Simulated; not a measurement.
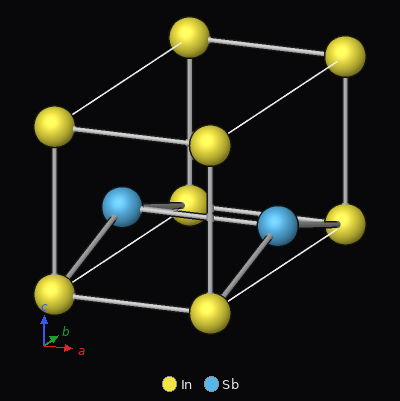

InSb, space group Pmm2 (No. 25), a = 3.041 Å, b = 6.147 Å, c = 3.139 Å, α = 90.00°, β = 90.00°, γ = 90.00°

```csv
site,Wyckoff,x,y,z
In,1a,0.0000,0.0000,0.9975
Sb,1b,0.0000,0.5000,0.2525
```

The structure is a calculation's input; it may be strained or unrelaxed.

Question: How is the cell volume shared among the sites in a plain Voronoi partition?

Answer:
| site | faces above 1 % of the sphere | volume (Å³) | solid angle by neighbour (%) |
| --- | --- | --- | --- |
| In | 8 | 29.35 | In 63 Sb 37 |
| Sb | 8 | 29.35 | Sb 63 In 37 |

Weighted by multiplicity the volumes add up to the cell volume, 58.7 Å³.

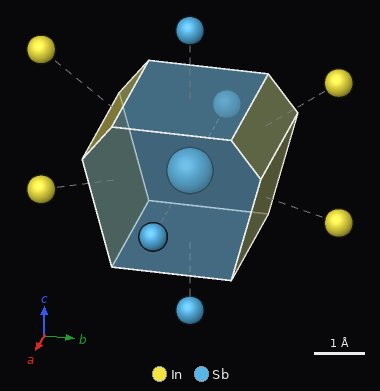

The computed Voronoi cell of Sb, with the neighbours that bound it.

Time and hardware: the r2SCAN single point behind this (2 atoms in its input) was stopped at its time limit after 61 s of wall time on one thread (processor not recorded). The program was a development build.
